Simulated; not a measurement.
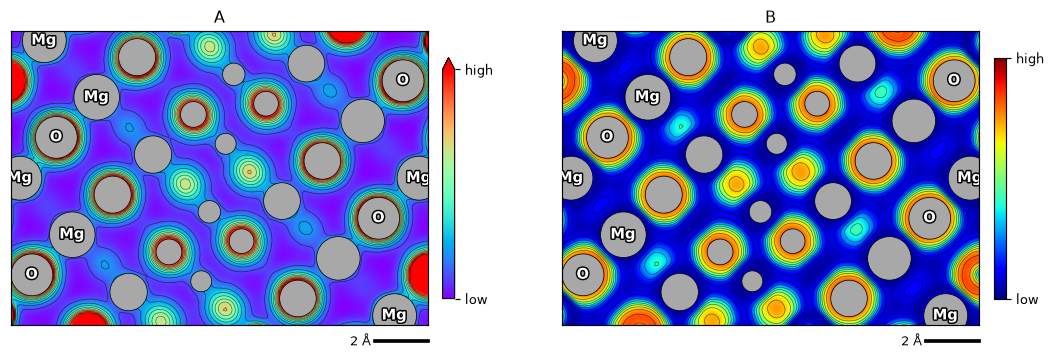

MgO: 2 fields on the (111) plane of the conventional cell, with unlabelled colour scales. Grey discs cover the atomic cores.

Space group P3m1; not relaxed (largest force 1.5 eV/Å); computed pressure about −4 GPa in this cell.

Theory: DFT PBEsol, scalar-relativistic, plane waves, PAW.

```
Mg O
1.0
     2.13515   -2.13515    0.00000
     0.00000    2.13515   -2.13515
     8.45400    8.45400    8.45400
Mg O
6 6
Direct
  0.33333 0.66667 0.04209
  0.00000 0.00000 0.88396
  0.66667 0.33333 0.21047
  0.33333 0.66667 0.54722
  0.00000 0.00000 0.37884
  0.66667 0.33333 0.71559
  0.33333 0.66667 0.29465
  0.00000 0.00000 0.12628
  0.66667 0.33333 0.46303
  0.33333 0.66667 0.79978
  0.00000 0.00000 0.63140
  0.66667 0.33333 0.96815
```

> Which field does each panel show? The fields are: electron localisation function and valence pseudo-density.

Panel A: valence pseudo-density. Panel B: electron localisation function. From the grid: Mg–O (2.05 Å): ρ at the midpoint is about 0.37 e/Å³; the ELF peaks at about 0.85 in the valence shell of O, 0.6 Å from its nucleus, and is about 0.30 at the midpoint (an ionic contact with no shared pair). Mg–O (2.14 Å): ρ at the midpoint is about 0.32 e/Å³; the ELF peaks at about 0.85 in the valence shell of O, 0.6 Å from its nucleus, and is about 0.35 at the midpoint; an ionic contact with no shared pair.

Timing: the PBEsol single point behind this (12 atoms in its input) took 4 s on 2 threads of Intel Xeon 6975P-C (Granite Rapids), with a peak memory of 0.46 GiB. Command: `dft run input.yaml --threads 2 --pin off --max-ram 5120MiB --backend cpu --events-out ev --progress --plain --runs-dir out`. The host was shared, so the time is rough. The program was a development build.
